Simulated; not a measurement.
Nudged elastic band of Sn₄S₈F (charge −1) (part 1 of 2)

Sn₄S₈F (defect cell, 13 atoms in the cell, total charge −1), computed with DFT PBE, scalar-relativistic, plane waves, PAW, no spin polarisation.

The structure derives from a Materials Project entry. It belongs to a series of runs on one base structure; here: climbing-image band for the jump of F by 2.66 A. Figures and captions count atoms from 1; the log counts them from 0 in places.

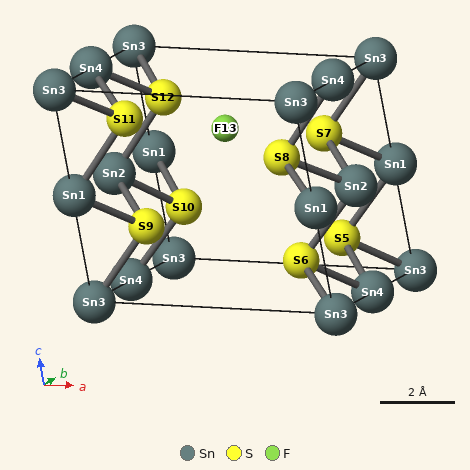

*The input geometry (ball-and-stick view of the cell of the calculation, seen at an oblique angle; atoms are numbered from 1 in the order of the input). An atom can appear more than once, as a periodic image.*

Key numbers:

| quantity | value |
| --- | --- |
| outcome | converged |
| barrier, forward | 0.201 eV |
| barrier, backward | 0.201 eV |
| electrons treated | 112 |
| hardware | 4 threads of Arm Neoverse V1, 24 GiB of memory available, shared host |
| wall time | 1.8 min (CPU time 4.7 min) |
| peak memory | 1.6 GiB |

Remarks:

The cell is charged and computed with a neutralising background, so its energy and pressure depend on the cell and aren't those of a real crystal. So coarse a mesh can miss the band edges, so the true gap of this method can be much smaller, or zero. The k-point mesh is coarse for a cell of this size, so the results may not be converged. The order of the saddle point was not checked.

Input:
```yaml
crystal:
  lattice:
    - [0.0, 0.0, -6.8276762004]
    - [7.406249828, 0.0, 0.0]
    - [-3.703124914, -6.4140004978, 0.0]
  atoms:
    - { symbol: Sn, position: [0.0076221526, -0.0004431692, 0.5004326596] }
    - { symbol: Sn, position: [0.007562939, 0.5020320556, 0.5004279895] }
    - { symbol: Sn, position: [0.0075509168, -0.000400122, -0.001978871] }
    - { symbol: Sn, position: [-0.0052630449, 0.500400122, -0.000442182] }
    - { symbol: S, position: [0.7835399214, 0.8433975762, 0.1711602615] }
    - { symbol: S, position: [0.7835521227, 0.3291251609, 0.1709478249] }
    - { symbol: S, position: [0.793530084, 0.8337507594, 0.6662341372] }
    - { symbol: S, position: [0.7835479037, 0.3288921444, 0.6566210873] }
    - { symbol: S, position: [0.2236596592, 0.1671270062, 0.3329053438] }
    - { symbol: S, position: [0.2134735808, 0.6618418354, 0.3225392495] }
    - { symbol: S, position: [0.2134862453, 0.1774321142, 0.838129713] }
    - { symbol: S, position: [0.2134435362, 0.6618056286, 0.8381812536] }
    - { symbol: F, position: [0.3837567713, 0.8333954347, 0.6665901825] }
total_charge: -1
basis:
  ecutwfc: 420
  xc_grid: 2
kpoints:
  mp_grid: { grid: [2, 2, 2], shift: [0.0, 0.0, 0.0] }
hamiltonian:
  xc: pbe
scf:
  occupations: { method: gaussian, width: 0.02 }
output:
  forces: true
neb:
  images: 5
  f_tol: 0.05
  max_iterations: 70
  order_check: false
  final_atoms:
    - { symbol: Sn, position: [-0.007562939, 0.001604066, 0.5020320556] }
    - { symbol: Sn, position: [0.0052630449, 0.5008423039, 0.500400122] }
    - { symbol: Sn, position: [-0.0075509168, 0.0015787491, -0.000400122] }
    - { symbol: Sn, position: [-0.0076221526, 0.4991241712, -0.0004431692] }
    - { symbol: S, position: [0.7763403408, 0.8342216624, 0.1671270062] }
    - { symbol: S, position: [0.7865137547, 0.3393024013, 0.1774321142] }
    - { symbol: S, position: [0.7865564638, 0.823624375, 0.6618056286] }
    - { symbol: S, position: [0.7865264192, 0.3393025858, 0.6618418354] }
    - { symbol: S, position: [0.2164478773, 0.158177336, 0.3291251609] }
    - { symbol: S, position: [0.2164520963, 0.6722710571, 0.3288921444] }
    - { symbol: S, position: [0.206469916, 0.1675166222, 0.8337507594] }
    - { symbol: S, position: [0.2164600786, 0.6722373148, 0.8433975762] }
    - { symbol: F, position: [0.6162432287, 1.1668052522, 0.8333954347] }
```

Launched with:
```bash
dft run input.yaml --threads 4 --pin off --max-ram 10240MiB --backend cpu --events-out ev --progress --plain --runs-dir out
```

Log:
```
Warning: neb: disabling space-group detection — the band's intermediate images generally break the endpoint symmetry, so no spatial operation reduces the k-mesh or symmetrises the density, except that a semilocal band can use its path's symmetry ahead of convergence; time reversal is kept, so that k and −k are solved as one point where they differ and the mesh holds both, and exact exchange and, on two spinor components, a DFT+U term hold to it where the run has them: on two components no moment then forms, and a state that bears one, which a typed moment (crystal.atoms[].spin; refused beside efield: under a hybrid functional) reaches, can lie lower, under hf by electronvolts; crystal.symmetry.detect: false (a key that needs symmetry detection or time reversal refuses this as the deck is read) with time_reversal: false beside it drops time reversal too
Engine: dft, aarch64-unknown-linux-gnu
Pseudopotentials: kind: paw
Pseudopotential: Sn, paw, valence charge 14, recommended cutoff 420 eV (normal), Sn.paw
Pseudopotential: S, paw, valence charge 6, recommended cutoff 420 eV (normal), S.paw
Pseudopotential: F, paw, valence charge 7, recommended cutoff 420 eV (normal), F.paw
Functional definition: PBE
  parameter kappa = 0.804
  parameter beta = 0.06672455060314922
  exchange = pbe_x(kappa = kappa, mu = beta*pi^2/3)
  correlation = pbe_c(beta = beta)
parallel-image band execution: 4 concurrent image workers
NEB image 0
Crystal: 13 atoms, lattice volume = 324.340 Å³
Basis set: ecut = 420 eV, 6347 PW (Γ), exchange–correlation on 96×100×100 points (8 copies of the dense FFT grid, shifted against one another)
Bands: 69, of which v1, the nominal top of the filled ones, is band 56 counted from 1 (55 counted from 0)
Symmetry: 1 space group operations
k-points: 8
Non-local potential: Sn, projectors of the file, l = 0: 2, l = 1: 2, l = 2: 2, l = 3: 2
Non-local potential: S, projectors of the file, l = 0: 2, l = 1: 2, l = 2: 2
Non-local potential: F, projectors of the file, l = 0: 2, l = 1: 2, l = 2: 1
PAW form: soft (Blöchl's): semilocal exchange-correlation on the pseudo side does not see the compensation charge
PAW one-centre angular grid: Sn, 590 points (default); XC on 64 Gauss nodes
PAW one-centre angular grid: S, 110 points (default); XC on 64 Gauss nodes
PAW one-centre angular grid: F, 110 points (default); XC on 64 Gauss nodes
Initial density: superposition of atomic densities (neutral atoms scaled as one to the charged cell's electrons: chi_scale 0, normalization atom), corrected by the library's trained network
Initial wavefunctions: pseudopotential atomic-orbital guess
Functional: x = pbe(κ = 0.804, μ = 0.2195149727645171), c = pbe(β = 0.06672455060314922)
SCF iter   1: F=—  HF=-32118.980956 eV  |F-HF|=—  |Δ(HF+E_count)|=         —  Δρ=1.52e-2  dr2=2.16e0  ethr=1.77e-3  ⟨swp⟩=7.6  Hψ=2428  notcnv=0  defer=1
preconditioner: auto → Resta (q_TF=auto, 2.285 Å⁻¹)  ε∞=3.2  [insulator: Δε(μ)=0.859 eV  Ē_g=14.826 eV  σ=0.020 eV  W_gap=1.00  n_scr=70 (ndim 8)  ℏωp=21.8 eV  f_vac=0.153  D(μ)=0.00/eV (n_scr^D=0)  ε∞_Penn≈3.2]
SCF iter   2: F=—  HF=-32118.351488 eV  |F-HF|=—  |Δ(HF+E_count)|=   6.29e-1  Δρ=6.12e-3  dr2=1.49e-1  ethr=1.77e-3  ⟨swp⟩=3.5  Hψ=1124  notcnv=0  defer=72
SCF iter   3: F=—  HF=-32118.297316 eV  |F-HF|=—  |Δ(HF+E_count)|=   5.42e-2  Δρ=3.95e-3  dr2=6.51e-2  ethr=1.33e-4  ⟨swp⟩=2.0  Hψ=800  notcnv=0  defer=72
SCF iter   4: F=—  HF=-32118.284563 eV  |F-HF|=—  |Δ(HF+E_count)|=   1.28e-2  Δρ=2.70e-3  dr2=2.02e-2  ethr=5.81e-5  ⟨swp⟩=2.0  Hψ=800  notcnv=0  defer=72
SCF iter   5: F=—  HF=-32118.280151 eV  |F-HF|=—  |Δ(HF+E_count)|=   4.41e-3  Δρ=6.87e-4  dr2=1.61e-3  ethr=1.80e-5  ⟨swp⟩=2.0  Hψ=960  notcnv=0  defer=72
SCF iter   6: F=—  HF=-32118.280194 eV  |F-HF|=—  |Δ(HF+E_count)|=   4.31e-5  Δρ=1.93e-4  dr2=1.24e-4  ethr=1.44e-6  ⟨swp⟩=2.0  Hψ=768  notcnv=0  defer=72
SCF iter   7: F=—  HF=-32118.280231 eV  |F-HF|=—  |Δ(HF+E_count)|=   3.66e-5  Δρ=3.59e-5  dr2=8.41e-6  ethr=1.11e-7  ⟨swp⟩=2.0  Hψ=768  notcnv=0  defer=72
SCF iter   8: F=—  HF=-32118.280211 eV  |F-HF|=—  |Δ(HF+E_count)|=   2.01e-5  Δρ=1.08e-5  dr2=6.78e-7  ethr=7.51e-9  ⟨swp⟩=2.0  Hψ=689  notcnv=0  defer=72
SCF iter   9: F=-32118.280212 eV  HF=-32118.280212 eV  |F-HF|=8.09e-8  |Δ(HF+E_count)|=   9.99e-7  Δρ=3.82e-6  dr2=7.91e-8  ethr=8.93e-11  ⟨swp⟩=5.0  Hψ=2046  notcnv=0
SCF 1 converged in 9 iterations: F = -32118.280212 eV  dr2 = 7.91e-8
  greatest PAW one-centre occupation: 0.993 electrons in one spin orbital (limit 2), on the Sn atom at site 3 (counted from 0), in its partial waves of l = 2
NSCF: frozen V_eff on 8 k-points
NEB image 6
SCF iter   1: F=—  HF=-32118.981475 eV  |F-HF|=—  |Δ(HF+E_count)|=         —  Δρ=1.52e-2  dr2=2.16e0  ethr=1.77e-3  ⟨swp⟩=7.8  Hψ=2448  notcnv=0  defer=1
preconditioner: auto → Resta (q_TF=auto, 2.285 Å⁻¹)  ε∞=3.2  [insulator: Δε(μ)=0.858 eV  Ē_g=14.826 eV  σ=0.020 eV  W_gap=1.00  n_scr=70 (ndim 8)  ℏωp=21.8 eV  f_vac=0.153  D(μ)=0.00/eV (n_scr^D=0)  ε∞_Penn≈3.2]
SCF iter   2: F=—  HF=-32118.351240 eV  |F-HF|=—  |Δ(HF+E_count)|=   6.30e-1  Δρ=6.09e-3  dr2=1.48e-1  ethr=1.77e-3  ⟨swp⟩=3.5  Hψ=1124  notcnv=0  defer=72
SCF iter   3: F=—  HF=-32118.297151 eV  |F-HF|=—  |Δ(HF+E_count)|=   5.41e-2  Δρ=3.92e-3  dr2=6.43e-2  ethr=1.32e-4  ⟨swp⟩=2.0  Hψ=800  notcnv=0  defer=72
SCF iter   4: F=—  HF=-32118.284584 eV  |F-HF|=—  |Δ(HF+E_count)|=   1.26e-2  Δρ=2.72e-3  dr2=2.05e-2  ethr=5.74e-5  ⟨swp⟩=2.0  Hψ=800  notcnv=0  defer=72
SCF iter   5: F=—  HF=-32118.280154 eV  |F-HF|=—  |Δ(HF+E_count)|=   4.43e-3  Δρ=6.92e-4  dr2=1.63e-3  ethr=1.83e-5  ⟨swp⟩=2.0  Hψ=960  notcnv=0  defer=72
SCF iter   6: F=—  HF=-32118.280199 eV  |F-HF|=—  |Δ(HF+E_count)|=   4.46e-5  Δρ=1.94e-4  dr2=1.26e-4  ethr=1.45e-6  ⟨swp⟩=2.0  Hψ=768  notcnv=0  defer=72
SCF iter   7: F=—  HF=-32118.280231 eV  |F-HF|=—  |Δ(HF+E_count)|=   3.23e-5  Δρ=3.79e-5  dr2=8.96e-6  ethr=1.13e-7  ⟨swp⟩=2.0  Hψ=768  notcnv=0  defer=72
SCF iter   8: F=—  HF=-32118.280211 eV  |F-HF|=—  |Δ(HF+E_count)|=   2.05e-5  Δρ=1.11e-5  dr2=7.29e-7  ethr=8.00e-9  ⟨swp⟩=2.0  Hψ=708  notcnv=0  defer=72
SCF iter   9: F=-32118.280212 eV  HF=-32118.280212 eV  |F-HF|=9.58e-8  |Δ(HF+E_count)|=   1.04e-6  Δρ=3.85e-6  dr2=7.68e-8  ethr=8.93e-11  ⟨swp⟩=5.0  Hψ=2042  notcnv=0
SCF 2 converged in 9 iterations: F = -32118.280212 eV  dr2 = 7.68e-8
[... from here on the iterations of each SCF are left out, up to the last one ...]
NSCF: frozen V_eff on 8 k-points
NEB end point (image 0): max|allowed force component| = 5.290e-3 eV/Å (the criterion of neb.relax_end_points is 1.000e-2)
NEB end point (image 6): max|allowed force component| = 3.912e-3 eV/Å (the criterion of neb.relax_end_points is 1.000e-2)
NEB image 1
preconditioner: auto → Resta (q_TF=auto, 2.285 Å⁻¹)  ε∞=3.2  [insulator: Δε(μ)=0.719 eV  Ē_g=14.822 eV  σ=0.020 eV  W_gap=1.00  n_scr=70 (ndim 8)  ℏωp=21.8 eV  f_vac=0.150  D(μ)=0.00/eV (n_scr^D=0)  ε∞_Penn≈3.2]
SCF 3 converged in 10 iterations: F = -32118.203163 eV  dr2 = 1.80e-8
NEB image 2
preconditioner: auto → Resta (q_TF=auto, 2.285 Å⁻¹)  ε∞=3.2  [insulator: Δε(μ)=0.587 eV  Ē_g=14.841 eV  σ=0.020 eV  W_gap=1.00  n_scr=70 (ndim 8)  ℏωp=21.8 eV  f_vac=0.147  D(μ)=0.00/eV (n_scr^D=0)  ε∞_Penn≈3.2]
SCF 4 converged in 10 iterations: F = -32118.070554 eV  dr2 = 3.40e-8
NEB image 3
preconditioner: auto → Resta (q_TF=auto, 2.285 Å⁻¹)  ε∞=3.2  [insulator: Δε(μ)=0.443 eV  Ē_g=14.853 eV  σ=0.020 eV  W_gap=1.00  n_scr=70 (ndim 8)  ℏωp=21.8 eV  f_vac=0.144  D(μ)=0.00/eV (n_scr^D=0)  ε∞_Penn≈3.2]
preconditioner: auto → LDOS  [insulator: Δε(μ)=0.086 eV  Ē_g=15.093 eV  σ=0.020 eV  W_gap=0.50  n_scr=70 (ndim 8)  ℏωp=21.8 eV  f_vac=0.144  D(μ)=14.46/eV (n_scr^D=132)  ε∞_Penn≈3.1  β→1.0]
SCF 5 converged in 12 iterations: F = -32117.996348 eV  dr2 = 2.03e-8
NEB image 4
preconditioner: auto → Resta (q_TF=auto, 2.285 Å⁻¹)  ε∞=3.2  [insulator: Δε(μ)=0.583 eV  Ē_g=14.842 eV  σ=0.020 eV  W_gap=1.00  n_scr=70 (ndim 8)  ℏωp=21.8 eV  f_vac=0.147  D(μ)=0.00/eV (n_scr^D=0)  ε∞_Penn≈3.2]
SCF 6 converged in 10 iterations: F = -32118.070935 eV  dr2 = 3.48e-8
NEB image 5
preconditioner: auto → Resta (q_TF=auto, 2.285 Å⁻¹)  ε∞=3.2  [insulator: Δε(μ)=0.717 eV  Ē_g=14.822 eV  σ=0.020 eV  W_gap=1.00  n_scr=70 (ndim 8)  ℏωp=21.8 eV  f_vac=0.150  D(μ)=0.00/eV (n_scr^D=0)  ε∞_Penn≈3.2]
SCF 7 converged in 10 iterations: F = -32118.203489 eV  dr2 = 1.79e-8
NEB iter   1: max|band force component| = 4.334e-1 eV/Å  barrier→ = 0.2839 eV  barrier← = 0.2839 eV  CI = image 3  Δτ_max = 0.1200 Å  (70 SCF iters)
NEB image 1
Initial density: handed on by an earlier stage of this run
Initial wavefunctions: those handed on with the density
preconditioner: auto → Resta (q_TF=auto, 2.285 Å⁻¹)  ε∞=3.1  [insulator: Δε(μ)=0.374 eV  Ē_g=15.145 eV  σ=0.020 eV  W_gap=1.00  n_scr=70 (ndim 8)  ℏωp=21.8 eV  f_vac=0.139  D(μ)=0.00/eV (n_scr^D=0)  ε∞_Penn≈3.1]
SCF 8 converged in 9 iterations: F = -32118.207186 eV  dr2 = 2.88e-8
NEB image 2
preconditioner: auto → Resta (q_TF=auto, 2.285 Å⁻¹)  ε∞=3.1  [insulator: Δε(μ)=0.219 eV  Ē_g=15.107 eV  σ=0.020 eV  W_gap=1.00  n_scr=70 (ndim 8)  ℏωp=21.8 eV  f_vac=0.129  D(μ)=0.00/eV (n_scr^D=0)  ε∞_Penn≈3.1]
SCF 9 converged in 9 iterations: F = -32118.096495 eV  dr2 = 4.74e-8
NEB image 3
preconditioner: auto → Resta (q_TF=auto, 2.285 Å⁻¹)  ε∞=3.1  [insulator: Δε(μ)=0.091 eV  Ē_g=15.094 eV  σ=0.020 eV  W_gap=1.00  n_scr=70 (ndim 8)  ℏωp=21.8 eV  f_vac=0.124  D(μ)=0.10/eV (n_scr^D=0)  ε∞_Penn≈3.1]
SCF 10 converged in 9 iterations: F = -32118.035801 eV  dr2 = 8.78e-9
NEB image 4
SCF 11 converged in 9 iterations: F = -32118.096555 eV  dr2 = 4.68e-8
NEB image 5
preconditioner: auto → Resta (q_TF=auto, 2.285 Å⁻¹)  ε∞=3.1  [insulator: Δε(μ)=0.373 eV  Ē_g=15.145 eV  σ=0.020 eV  W_gap=1.00  n_scr=70 (ndim 8)  ℏωp=21.8 eV  f_vac=0.139  D(μ)=0.00/eV (n_scr^D=0)  ε∞_Penn≈3.1]
SCF 12 converged in 9 iterations: F = -32118.207196 eV  dr2 = 2.91e-8
NEB iter   2: max|band force component| = 4.109e-1 eV/Å  barrier→ = 0.2444 eV  barrier← = 0.2444 eV  CI = image 3  Δτ_max = 0.0739 Å  (45 SCF iters)
[... from here on the SCF iterations and repeated set-up lines of each step are left out, up to the last step ...]
NEB image 1
SCF 13 converged in 9 iterations: F = -32118.251730 eV  dr2 = 1.95e-8
NEB image 2
SCF 14 converged in 9 iterations: F = -32118.170085 eV  dr2 = 2.58e-8
NEB image 3
SCF 15 converged in 8 iterations: F = -32118.077626 eV  dr2 = 6.87e-8
NEB image 4
SCF 16 converged in 9 iterations: F = -32118.169834 eV  dr2 = 2.56e-8
NEB image 5
SCF 17 converged in 9 iterations: F = -32118.251464 eV  dr2 = 1.92e-8
NEB iter   3: max|band force component| = 1.579e-1 eV/Å  barrier→ = 0.2026 eV  barrier← = 0.2026 eV  CI = image 3  Δτ_max = 0.0529 Å  (44 SCF iters)
NEB image 1
SCF 18 converged in 8 iterations: F = -32118.257689 eV  dr2 = 5.50e-8
NEB image 2
SCF 19 converged in 9 iterations: F = -32118.188581 eV  dr2 = 9.94e-9
NEB image 3
SCF 20 converged in 6 iterations: F = -32118.078764 eV  dr2 = 4.71e-8
NEB image 4
SCF 21 converged in 9 iterations: F = -32118.187994 eV  dr2 = 9.51e-9
NEB image 5
SCF 22 converged in 8 iterations: F = -32118.257465 eV  dr2 = 5.52e-8
NEB iter   4: max|band force component| = 1.451e-1 eV/Å  barrier→ = 0.2014 eV  barrier← = 0.2014 eV  CI = image 3  Δτ_max = 0.0749 Å  (40 SCF iters)
NEB image 1
preconditioner: auto → Resta (q_TF=auto, 2.285 Å⁻¹)  ε∞=3.1  [insulator: Δε(μ)=0.317 eV  Ē_g=15.189 eV  σ=0.020 eV  W_gap=1.00  n_scr=70 (ndim 8)  ℏωp=21.8 eV  f_vac=0.142  D(μ)=0.00/eV (n_scr^D=0)  ε∞_Penn≈3.1]
SCF 23 converged in 8 iterations: F = -32118.259001 eV  dr2 = 5.41e-8
NEB image 2
preconditioner: auto → Resta (q_TF=auto, 2.285 Å⁻¹)  ε∞=3.1  [insulator: Δε(μ)=0.093 eV  Ē_g=15.163 eV  σ=0.020 eV  W_gap=1.00  n_scr=70 (ndim 8)  ℏωp=21.8 eV  f_vac=0.132  D(μ)=0.11/eV (n_scr^D=0)  ε∞_Penn≈3.1]
SCF 24 converged in 9 iterations: F = -32118.202505 eV  dr2 = 4.25e-8
NEB image 3
preconditioner: auto → Resta (q_TF=auto, 2.285 Å⁻¹)  ε∞=3.1  [insulator: Δε(μ)=0.076 eV  Ē_g=15.134 eV  σ=0.020 eV  W_gap=0.99  n_scr=70 (ndim 8)  ℏωp=21.8 eV  f_vac=0.128  D(μ)=0.52/eV (n_scr^D=0)  ε∞_Penn≈3.1]
SCF 25 converged in 6 iterations: F = -32118.078947 eV  dr2 = 1.18e-8
NEB image 4
preconditioner: auto → Resta (q_TF=auto, 2.285 Å⁻¹)  ε∞=3.1  [insulator: Δε(μ)=0.095 eV  Ē_g=15.162 eV  σ=0.020 eV  W_gap=1.00  n_scr=70 (ndim 8)  ℏωp=21.8 eV  f_vac=0.132  D(μ)=0.08/eV (n_scr^D=0)  ε∞_Penn≈3.1]
SCF 26 converged in 9 iterations: F = -32118.201759 eV  dr2 = 3.99e-8
NEB image 5
iter 1 solved again at ethr=3.37e-5 eV; its pass at ethr=3.10e-3 eV (dr2=3.78e-2 eV) is discarded
SCF iter   1: F=—  HF=-32118.268773 eV  |F-HF|=—  |Δ(HF+E_count)|=         —  Δρ=3.34e-3  dr2=3.78e-2  ethr=3.37e-5  ⟨swp⟩=5.6  Hψ=1967  notcnv=0  defer=1
preconditioner: auto → Resta (q_TF=auto, 2.285 Å⁻¹)  ε∞=3.1  [insulator: Δε(μ)=0.316 eV  Ē_g=15.189 eV  σ=0.020 eV  W_gap=1.00  n_scr=70 (ndim 8)  ℏωp=21.8 eV  f_vac=0.142  D(μ)=0.00/eV (n_scr^D=0)  ε∞_Penn≈3.1]
SCF iter   2: F=—  HF=-32118.261123 eV  |F-HF|=—  |Δ(HF+E_count)|=   7.65e-3  Δρ=2.07e-3  dr2=9.71e-3  ethr=3.37e-5  ⟨swp⟩=5.0  Hψ=1079  notcnv=0  defer=1
SCF iter   3: F=—  HF=-32118.259521 eV  |F-HF|=—  |Δ(HF+E_count)|=   1.60e-3  Δρ=1.03e-3  dr2=2.64e-3  ethr=8.67e-6  ⟨swp⟩=2.0  Hψ=915  notcnv=0
SCF iter   4: F=—  HF=-32118.259058 eV  |F-HF|=—  |Δ(HF+E_count)|=   4.63e-4  Δρ=3.90e-4  dr2=4.39e-4  ethr=2.36e-6  ⟨swp⟩=2.0  Hψ=856  notcnv=0
SCF iter   5: F=—  HF=-32118.258960 eV  |F-HF|=—  |Δ(HF+E_count)|=   9.80e-5  Δρ=1.29e-4  dr2=3.40e-5  ethr=3.92e-7  ⟨swp⟩=2.0  Hψ=722  notcnv=0
SCF iter   6: F=—  HF=-32118.258819 eV  |F-HF|=—  |Δ(HF+E_count)|=   1.42e-4  Δρ=2.24e-5  dr2=2.00e-6  ethr=3.04e-8  ⟨swp⟩=2.0  Hψ=840  notcnv=0
SCF iter   7: F=—  HF=-32118.258819 eV  |F-HF|=—  |Δ(HF+E_count)|=   3.26e-7  Δρ=7.13e-6  dr2=2.15e-7  ethr=1.79e-9  ⟨swp⟩=2.0  Hψ=718  notcnv=0
SCF iter   8: F=-32118.258819 eV  HF=-32118.258819 eV  |F-HF|=1.84e-8  |Δ(HF+E_count)|=   1.96e-7  Δρ=2.75e-6  dr2=5.30e-8  ethr=8.93e-11  ⟨swp⟩=5.0  Hψ=1910  notcnv=0
SCF 27 converged in 8 iterations: F = -32118.258819 eV  dr2 = 5.30e-8
NEB image 1
NSCF: frozen V_eff on 8 k-points
NEB image 2
NSCF: frozen V_eff on 8 k-points
NEB image 4
NSCF: frozen V_eff on 8 k-points
NEB image 5
NSCF: frozen V_eff on 8 k-points
NEB image 3
NSCF: frozen V_eff on 8 k-points
the band table was solved once a step of the walk had ended and its energy, with any forces and stress, was formed, with the checks that follow a solve (2414 applications of the Hamiltonian). They found nothing against the state; the energy, forces and stress were not computed again (output.eigenvalues in the input reference)
NEB iter   5: max|band force component| = 3.724e-2 eV/Å  barrier→ = 0.2013 eV  barrier← = 0.2013 eV  CI = image 3  Δτ_max = 0.0000 Å  (40 SCF iters)
```
